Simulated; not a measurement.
System: EuGe₃Pt, space group I4mm (No. 107).

Starting cell:
```yaml
crystal:
  lattice:
    - [-2.26403, 2.26403, 5.09217]
    - [2.26403, -2.26403, 5.09217]
    - [2.26403, 2.26403, -5.09217]
  atoms:
    - { symbol: Eu, position: [0.00010, 0.00010, 0.00000] }
    - { symbol: Ge, position: [0.40402, 0.40402, 0.00000] }
    - { symbol: Ge, position: [0.75715, 0.25715, 0.50000] }
    - { symbol: Ge, position: [0.25715, 0.75715, 0.50000] }
    - { symbol: Pt, position: [0.64735, 0.64735, 0.00000] }
```

Input of one of the runs behind the figure:
```
crystal:
  lattice:
    - [-2.2640330861, 2.2640330861, 5.0921723585]
    - [2.2640330861, -2.2640330861, 5.0921723585]
    - [2.2640330861, 2.2640330861, -5.0921723585]
  atoms:
    - { symbol: Eu, position: [9.84839e-05, 9.84839e-05, 0.0] }
    - { symbol: Ge, position: [0.4040197626, 0.4040197626, 0.0] }
    - { symbol: Ge, position: [0.7571506325, 0.2571506325, 0.5] }
    - { symbol: Ge, position: [0.2571506325, 0.7571506325, 0.5] }
    - { symbol: Pt, position: [0.6473504885, 0.6473504885, 0.0] }
basis:
  ecutwfc: 420
  ecutrho_ratio: 4
kpoints:
  mp_grid: { grid: [8, 8, 8] }
hamiltonian:
  xc: pbe
  hubbard: { sites: [{ species: Eu, l: f, u_eff: 6.0 }] }
scf:
  occupations: { method: gaussian, width: 0.05 }
output:
  forces: true
  stress: true
  eigenvalues: true
  populations: true
  hubbard: { sites: [{ species: Eu, l: f }] }
```

Run as:
```bash
dft run input.yaml --threads 4 --pin off --max-ram 7168MiB --backend cpu --events-out ev --progress --plain --runs-dir out
```

Method: plane-wave density functional theory, PAW datasets, Gaussian smearing 0.05 eV: magnetic starts at the geometry given; energies counted from the first row's state on a like mesh; signs (u up, d down) over the magnetic atoms in order. Level: PBE+U, collinear spin. Hubbard U_eff: Eu 6 eV.

- PAW set: soft_2
- wave cutoff: 420 eV
- k mesh of first row: 8×8×8

Key: 1 = ferromagnetic (signs u); 2 = no spin polarisation; 3 = small parallel starting moments (signs u).

Describe the result: the energy relative to the first start of each magnetic start.

Among these starts the lowest are no. 1 and no. 3, which are equal within what the calculation resolves; no. 2 is 1682 meV/atom higher. In rising order: no. 1 (0), no. 3 (0), no. 2 (1682), in meV/atom. The largest moment, in μB, is 6.932 for no. 1, 0.000 for no. 2 and 6.932 for no. 3. The pressure, in GPa, is −0.01 for no. 1, −3.02 for no. 2 and −0.01 for no. 3.

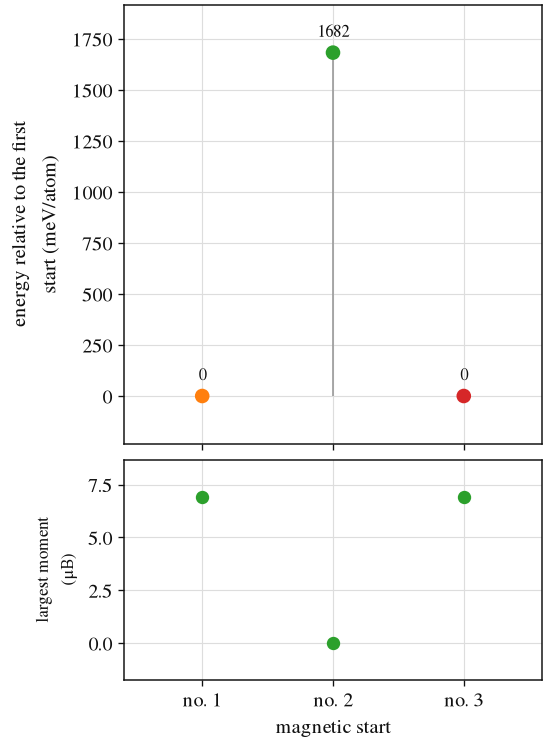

Wall-clock times with 5 atoms in the input, where recorded: PBE+U single point (2 runs), 23 s each; PBE+U fixed-volume relaxation, 63 s. They ran on 4 threads of Arm Neoverse V2. The times give a sense of scale, and aren't a controlled comparison. The hosts were shared, so the times are rough. The program was a development build.
